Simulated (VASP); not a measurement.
# LaP: 7 runs along one coordinate

System: LaP (Fm-3m, 2 atoms in the cell).
Method: Kohn-Sham DFT of a periodic cell, PBEsol, VASP PAW PBE potentials, recommended, no spin polarisation (VASP 6.6.1).

The 7 runs differ only in the geometry, by an even scaling of the cell at fixed fractional positions. The structure derives from an entry of the Crystallography Open Database.

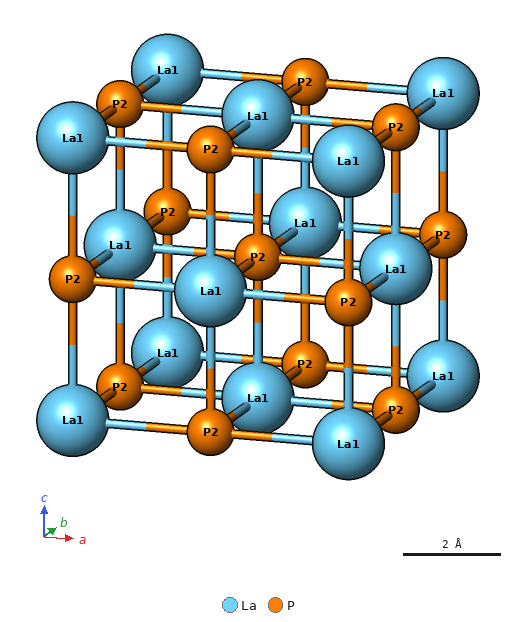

Figure 1. The structure of run 4 (ball-and-stick view of the cell 4 times as large as that of the calculation, set on its symmetry axes, seen slightly off an axis; atoms are numbered from 1 in the order of the input).

### INCAR of run 4
```
ALGO     = Normal         # electronic algorithm
EDIFF    = 1E-7           # SCF threshold, eV
ENCUT    = 520            # plane-wave cutoff, eV
GGA      = PS             # functional
ISIF     = 2              # what is computed and relaxed
ISMEAR   = -1             # smearing method
LASPH    = True           # aspherical terms in the spheres
LCHARG   = False          # write CHGCAR
LREAL    = False          # projectors in reciprocal space
LWAVE    = False          # write WAVECAR
NBANDS   = 15             # bands
NELM     = 80             # most SCF steps
PREC     = Accurate       # precision mode
SIGMA    = 0.05           # smearing width, eV
```

### KPOINTS of run 4
```
k-points
0
Gamma
  8 8 8
```

### POSCAR of run 4
```
LaP
1.0
    0.0000000000      3.0125000000      3.0125000000
    3.0125000000      0.0000000000      3.0125000000
    3.0125000000      3.0125000000      0.0000000000
La P
1 1
Direct
    0.0000000000      0.0000000000      0.0000000000
    0.5000000000      0.5000000000      0.5000000000
```

Command:
```bash
cat potpaw_PBE.64/La/POTCAR potpaw_PBE.64/P/POTCAR > POTCAR
mpirun -np 1 vasp_std > vasp.out
```

Lattice vectors (Å) and fractional positions of run 4:
```
   0.000000    3.012500    3.012500
   3.012500    0.000000    3.012500
   3.012500    3.012500    0.000000
La  0.000000  0.000000  0.000000
P   0.500000  0.500000  0.500000
```

Run 5 differs from it as follows:
```diff
-    0.0000000000      3.0125000000      3.0125000000
-    3.0125000000      0.0000000000      3.0125000000
-    3.0125000000      3.0125000000      0.0000000000
+    0.0000000000      3.0324509125      3.0324509125
+    3.0324509125      0.0000000000      3.0324509125
+    3.0324509125      3.0324509125      0.0000000000
```

### Results, with one run withheld

| run | volume per atom (Å³) | free energy per atom, from the lowest run given (meV) | pressure (GPa) |
| --- | --- | --- | --- |
| 1 | 25.699 | 9.47 | 3.14 |
| 2 | 26.245 | 1.80 | 1.33 |
| 3 | 26.792 | 0.00 | −0.29 |
| 4 | 27.339 | 3.48 | −1.77 |
| 5 | 27.886 | ? | ? |
| 6 | 28.432 | 24.41 | −4.32 |
| 7 | 28.979 | 40.99 | −5.42 |

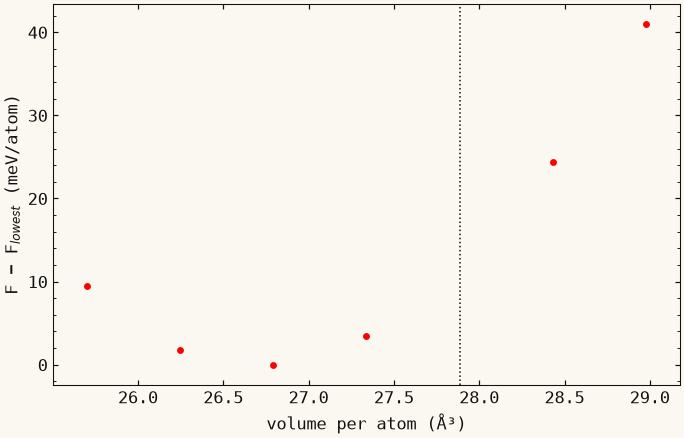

Figure 2. Free energy per atom of the runs given; the dotted line marks run 5.

What should run 5 give?

A cubic polynomial in V^(−2/3) (the Birch–Murnaghan form), fitted to the 6 runs given, misses them by at most 0.01 meV per atom. With x = V^(−2/3) − 0.11055 Å⁻², it reads F = 2.1741 − 3235.1 x + 1.1566e+06 x² − 6.0613e+05 x³ (meV per atom). At run 5 it gives 11.79 meV per atom, and the run itself gives 11.77. The slope of the fit gives a pressure −dF/dV of −3.09 GPa there, and the run prints −3.11 GPa. The fit has its minimum at 26.697 Å³ per atom, where V d²F/dV² gives 77.2 GPa: the bulk modulus at this level, since symmetry fixes the shape and the positions.

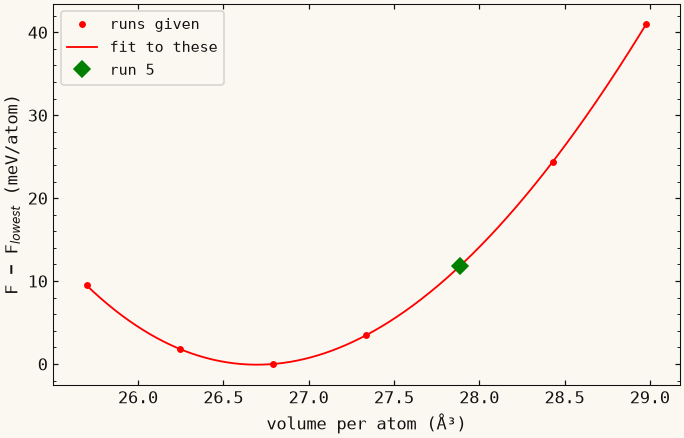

Figure 3. The fit and the withheld run.

### OSZICAR and lines of OUTCAR (run 5)
```
N       E                     dE             d eps       ncg     rms          rms(c)
DAV:   1     0.126339353863E+03    0.12634E+03   -0.58405E+03   878   0.137E+03
DAV:   2     0.116902231183E+01   -0.12517E+03   -0.11235E+03  1069   0.198E+02
DAV:   3    -0.137984408231E+02   -0.14967E+02   -0.14315E+02  1263   0.983E+01
DAV:   4    -0.144969136410E+02   -0.69847E+00   -0.69224E+00  1532   0.178E+01
DAV:   5    -0.145226283939E+02   -0.25715E-01   -0.25708E-01  1223   0.307E+00    0.385E+00
DAV:   6    -0.142143596922E+02    0.30827E+00   -0.12009E+00  1479   0.460E+00    0.257E+00
DAV:   7    -0.142016750969E+02    0.12685E-01   -0.71994E-02  1468   0.157E+00    0.122E+00
DAV:   8    -0.142009512043E+02    0.72389E-03   -0.20618E-02  1352   0.150E+00    0.218E-01
DAV:   9    -0.142015775248E+02   -0.62632E-03   -0.29070E-03  1593   0.438E-01    0.177E-01
DAV:  10    -0.142023351319E+02   -0.75761E-03   -0.49153E-03  1304   0.639E-01    0.581E-02
DAV:  11    -0.142022138666E+02    0.12127E-03   -0.14352E-03  1587   0.370E-01    0.476E-02
DAV:  12    -0.142022761575E+02   -0.62291E-04   -0.18290E-04  1387   0.845E-02    0.364E-02
DAV:  13    -0.142023131505E+02   -0.36993E-04   -0.34956E-04  1277   0.127E-01    0.147E-02
DAV:  14    -0.142023147342E+02   -0.15837E-05   -0.40602E-05  1639   0.429E-02    0.686E-03
DAV:  15    -0.142023150078E+02   -0.27358E-06   -0.50742E-06  1373   0.150E-02    0.318E-03
DAV:  16    -0.142023147959E+02    0.21185E-06   -0.13662E-06  1234   0.672E-03    0.137E-03
DAV:  17    -0.142023145776E+02    0.21830E-06   -0.11785E-07   593   0.192E-03    0.230E-04
DAV:  18    -0.142023145587E+02    0.18945E-07   -0.14967E-08   512   0.148E-03
   1 F= -.14202315E+02 E0= -.14201126E+02  d E =-.237725E-02
[... from OUTCAR:]
  free energy    TOTEN  =       -14.20231456 eV
  energy without entropy =      -14.19993731  energy(sigma->0) =      -14.20112593
 E-fermi :   6.1941     XC(G=0):  -9.7669     alpha+bet :-14.1437
  free  energy   TOTEN  =       -14.2023145587 eV
  energy  without entropy=      -14.1999373060  energy(sigma->0) =      -14.20112593
```

Wall times with 2 atoms in the input: PBEsol equation of state (6 runs), 32 to 37 s each; PBEsol single point, 37 s. They ran on one MPI rank of AMD EPYC 7R13 (Zen 3). Each time covers all that its run computed. The hosts were shared, so the times are rough.
